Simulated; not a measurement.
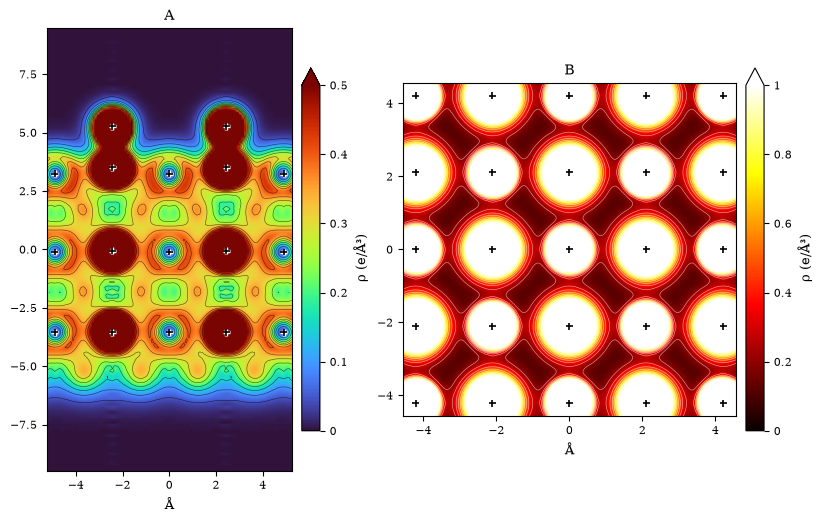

The valence electron density of 2 systems, each on a plane through atoms (crosses mark nuclei in the plane).

These are results of DFT PBEsol, scalar-relativistic, plane waves, PAW, not measurements.

System 1: MgO, the (100) plane of the conventional cell. Space group Fm-3m.

```
Mg O
1.0
     4.21421    0.00000    0.00000
     0.00000    4.21421    0.00000
     0.00000    0.00000    4.21421
Mg O
4 4
Cartesian
  0.0000 0.0000 0.0000
  2.1071 2.1071 0.0000
  2.1071 0.0000 2.1071
  0.0000 2.1071 2.1071
  2.1071 0.0000 0.0000
  0.0000 2.1071 0.0000
  0.0000 0.0000 2.1071
  2.1071 2.1071 2.1071
```

System 2: Si₃Ni₉F (slab), the (110) plane of the calculation cell, a cut from vacuum to vacuum. Relaxed with some atoms held in place (force components of up to 0.8 eV/Å remain on those); computed without spin polarisation.

Q: Match each panel to its system.

A: Panel A is system 2, Si₃Ni₉F: the plane holds Si, Ni and F. Ni–F (1.76 Å): the density is about 0.98 e/Å³ at the midpoint. Panel B is system 1, MgO: the plane holds Mg and O. Mg–O (2.11 Å): ρ is about 0.34 e/Å³ halfway.

Wall time of the runs: PBEsol cell relaxation (2 atoms), 16 s on one thread of AMD EPYC (Zen 3); PBEsol relaxation (13 atoms), 94 s on 4 threads of Arm Neoverse V1. Each time covers all that its run computed. The hosts were shared with other jobs. The program was a development build.
